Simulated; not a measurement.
System: PaO, space group Fm-3m (No. 225).

The given structure:
```xyz
2
Lattice="0.0000 2.4613 2.4613 2.4613 0.0000 2.4613 2.4613 2.4613 0.0000" Properties=species:S:1:pos:R:3 pbc="T T T"
Pa    2.4613    2.4613    2.4613
O     0.0000    0.0000    0.0000
```

Computed with an electronic-structure code: periodic Kohn-Sham DFT of a crystal at fixed atoms, scaled to the stated factor times the given cell, energy less spherical unpolarised free atoms. Level: PBE, no spin-orbit coupling.

| setting | value |
| --- | --- |
| method | all-electron LAPW |
| relativity | scalar |
| k mesh | 11×11×11 |
| occupations | Fermi–Dirac |
| smearing width | 0.01 eV |
| basis error target | 0.25 (meV/atom) |
| nucleus | Gaussian |

V(given) is 14.91 Å³/atom.

What does the calculation give for the energy less free atoms against V/V(given)? The V/V(given) takes the values 0.941, 0.980, 1.000, 1.020, 1.060.

A third-order Birch–Murnaghan fit gives V0 = 15.01 Å³/atom, B0 = 196 GPa and B′ = 5.2. The energy less free atoms is −9.0575 eV/atom at V/V(given) 0.941 and −9.0802 eV/atom at 1.060; the lowest computed point is at V/V(given) 1.000 (−9.1030 eV/atom), and no other minimum shows among the points.

| V/V(given) | energy less free atoms (eV/atom) |
| --- | --- |
| 0.941 | −9.0575 |
| 0.980 | −9.0964 |
| 1.000 | −9.1030 |
| 1.020 | −9.1017 |
| 1.060 | −9.0802 |

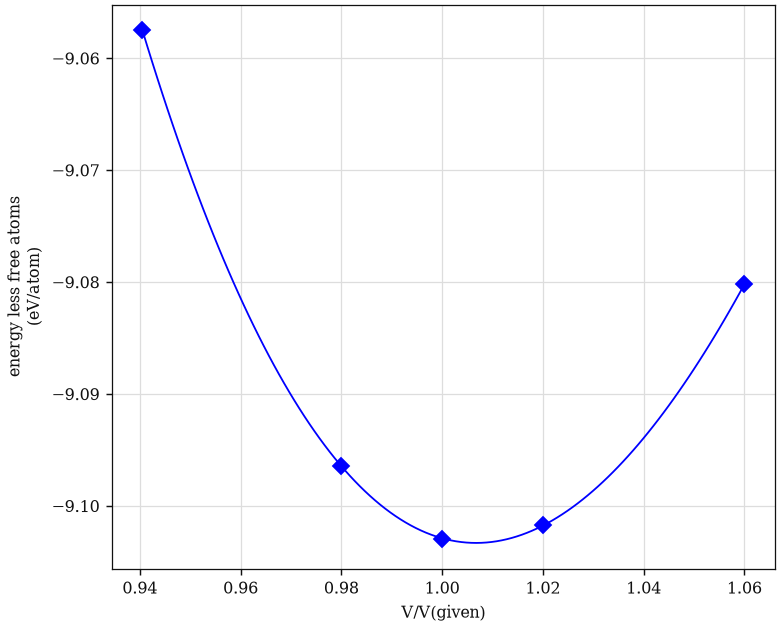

Note: no spin-orbit coupling on heavy atoms; open f shell, the state may not be the lowest.

Timing: 5 timed runs behind this (inputs of 2 atoms) needed 44 to 70 s of wall time each (median 47 s), on one thread (processor not recorded). The program was a development build.
